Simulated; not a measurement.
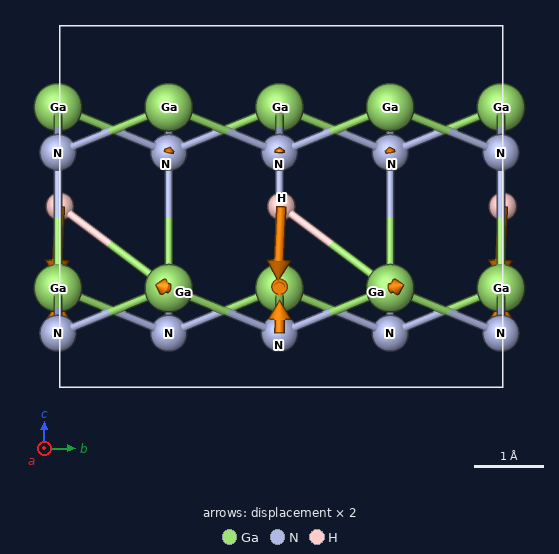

This is a relaxation of a defect cell of composition Ga₈HN₈ (cell charge +1). The starting structure is drawn; orange arrows show the displacements, 2 times their true length.

The picture is a ball-and-stick view of the larger cell on standard axes (2 times the calculation's cell) (origin shifted), seen along the a axis.

Case: H interstitial, charge +1, atoms relaxed.

Theory: DFT PBE, scalar-relativistic, plane waves, PAW.

Input file:
```yaml
crystal:
  lattice:
    - [4.5484769843, 0.0, 4.5484769843]
    - [0.0, -4.5484769843, 4.5484769843]
    - [4.5484769843, -4.5484769843, 0.0]
  atoms:
    - { symbol: Ga, position: [0.0, 0.5, 0.5] }
    - { symbol: Ga, position: [0.0, 0.0, 0.5] }
    - { symbol: Ga, position: [0.5, 0.5, 0.5] }
    - { symbol: Ga, position: [0.5, 0.0, 0.5] }
    - { symbol: Ga, position: [0.0, 0.5, 1.0] }
    - { symbol: Ga, position: [0.0, 0.0, 1.0] }
    - { symbol: Ga, position: [0.5, 0.5, 1.0] }
    - { symbol: Ga, position: [0.5, 0.0, 1.0] }
    - { symbol: "N", position: [0.125, 0.625, 0.125] }
    - { symbol: "N", position: [0.125, 0.125, 0.125] }
    - { symbol: "N", position: [0.625, 0.625, 0.125] }
    - { symbol: "N", position: [0.625, 0.125, 0.125] }
    - { symbol: "N", position: [0.125, 0.625, 0.625] }
    - { symbol: "N", position: [0.125, 0.125, 0.625] }
    - { symbol: "N", position: [0.625, 0.625, 0.625] }
    - { symbol: "N", position: [0.625, 0.125, 0.625] }
    - { symbol: H, position: [0.7510865066, 0.7319080257, 0.7427825528] }
total_charge: 1
basis:
  ecutwfc: 420
  xc_grid: 2
kpoints:
  mp_grid: { grid: [3, 3, 3], shift: [0.0, 0.0, 0.0] }
hamiltonian:
  xc: pbe
scf:
  occupations: { method: gaussian, width: 0.02 }
output:
  forces: true
  stress: false
  eigenvalues: true
  write_density: true
  write_potential: true
  elf: true
  volumetric_format: npy
relax:
  adjacent_minimum: "off"
  f_tol: 0.02
  max_steps: 60
```

Run as
```bash
dft run input.yaml --threads 4 --pin off --max-ram 10240MiB --backend cpu --events-out ev --progress --plain --runs-dir out
```

**Describe the change and its energy.**

The largest move is that of H17, 0.55 Å roughly along [−1 0 −3]. Largest moves by element: H 0.55 Å, N 0.25 Å, Ga 0.12 Å. The lattice vectors keep their values. Near-neighbour distances that change, for instance: N15–H17 1.843 → 1.046 Å, Ga3–N15 1.970 → 2.248 Å, Ga1–H17 2.161 → 2.068 Å, Ga1–N15 1.970 → 2.023 Å. New near contacts form, among them: N15–H17 (1.84 → 1.05 Å). Among the angles between lasting bonds that change: N11–Ga7–N15 109.5° → 99.2°, Ga1–N15–Ga3 109.5° → 102.4°, Ga1–N14–Ga4 109.5° → 102.7°. Over 8 accepted moves (9 points after the start) the energy falls by 2.037 eV per cell of the calculation. The largest force component goes from 1.6 to 0.0026 eV/Å. 1 step only repeated the SCF at the same geometry.

Limits of the set-up: the periodic images lie only 6.4 Å apart, so the values are limited by the cell's size; the cell is charged, on a uniform background, and energies carry no finite-size correction.

Time and hardware: a run of the PBE relaxation behind this (17 atoms in its input) took 41 s (wall time) on 4 threads of Intel Xeon 6975P-C (Granite Rapids), with a peak memory of 0.78 GiB. The host was shared with other jobs. The program was a development build.
